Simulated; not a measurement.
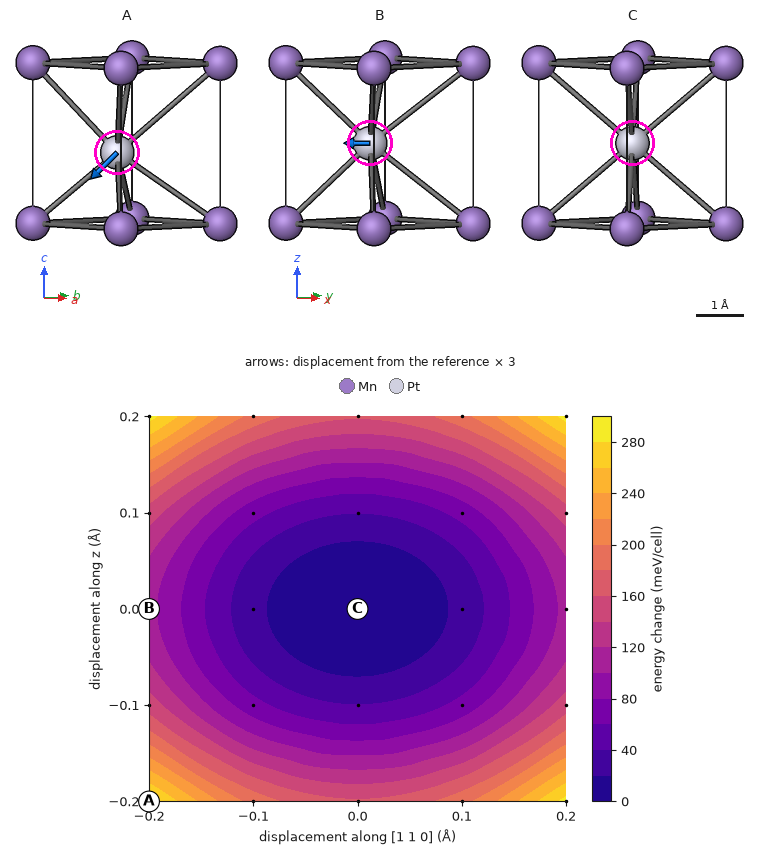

A scan of a crystal of MnPt (P4/mmm): the Pt atom (one in each cell of 2 atoms) is moved over the plane of the Cartesian directions [1 1 0] and z, all else fixed. The map is interpolated between the computed points (dots). The lettered frames are marked on it. Style: ball-and-stick. Shown: the cell of the calculation, nearly along the normal of the scanned plane. The ringed atoms are those of the scanned coordinates. Blue arrows: displacements from the reference.

Theory: DFT PBEsol, scalar-relativistic, plane waves, PAW. Set-up: plane-wave cutoff 420 eV; k-point mesh 20 × 20 × 18; occupations gaussian; smearing width 0.15 eV; collinear spin. Energies (free energies at the smearing named) are counted from the relaxed crystal.

Question: What does the map show?

Answer: In pairs of (displacement along [1 1 0] (Å); displacement along z (Å)): the lowest computed point lies at (0.00, 0.00) (0.0 meV/cell), the highest at (−0.20, −0.20), (0.20, 0.20), (0.20, −0.20), (−0.20, 0.20) (286.8 meV/cell).  Over the ranges scanned the energy rises more along the second axis, the displacement along z. The frames lie at A (−0.20, −0.20): 286.8 meV/cell, B (−0.20, 0.00): 106.0 meV/cell, C (0.00, 0.00): 0.0 meV/cell.

Timing: 9 of the runs behind this (PBEsol single point; inputs of 2 atoms) needed 19 to 66 s of wall time each (median 54 s), on 1 to 2 threads of AMD EPYC 9R45 (Zen 5) or Intel Xeon Platinum 8488C (Sapphire Rapids). Launch command of the longest: `dft run input.yaml --threads 2 --pin off --max-ram 5120MiB --backend cpu --events-out ev --progress --plain --runs-dir out`. The hosts were shared, and the program was a development build.
